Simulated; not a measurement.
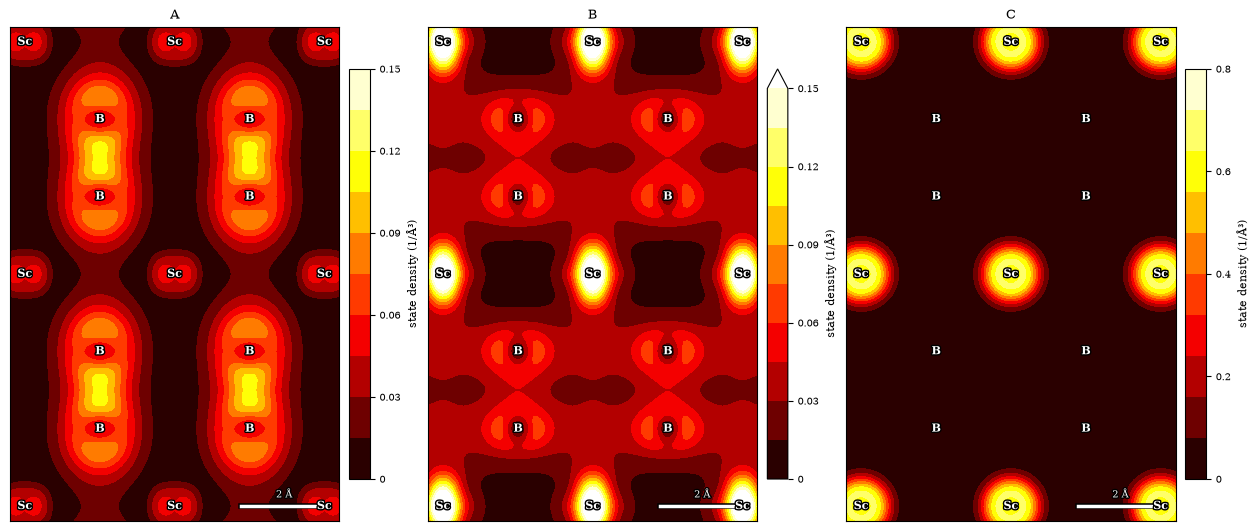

ScB2: densities of the states in three energy windows, on the (110) plane of the conventional cell.

Space group P6/mmm; the calculation finds a residual pressure of about −10 GPa at this fixed cell.

The calculation used DFT LDA, scalar-relativistic, plane waves, PAW.

Core electrons are frozen (PAW), so the fields are smoothed inside the atomic spheres.

Match the panels to the energy ranges (zero at the Fermi level): −27.0 to −26.4 eV, −11.4 to −7.6 eV and −1.2 to 0.0 eV.

Panel A: −11.4 to −7.6 eV, the lower third of the occupied valence band, mainly B 2s (50 %), B 2p (25 %) and Sc 3d (10 %).
Panel B: −1.2 to 0.0 eV, the filled states just under the Fermi level, mainly Sc 3d (50 %) and B 2p (45 %).
Panel C: −27.0 to −26.4 eV, a separate group of bands (semicore or deep states), mainly Sc 3p (over 95 %).
The characters are Löwdin shares on a minimal set of atomic orbitals. At the bottom of an sp band the diffuse p orbitals of such a set take a share of s-like charge between the atoms, so the p share there is overstated.

Run times: of two timed runs behind this (inputs of 3 atoms), the shorter took 1.4 s of wall time and the longer 14 s, on 2 threads of Intel Xeon Platinum 8488C (Sapphire Rapids). The hosts were shared, and the program was a development build.
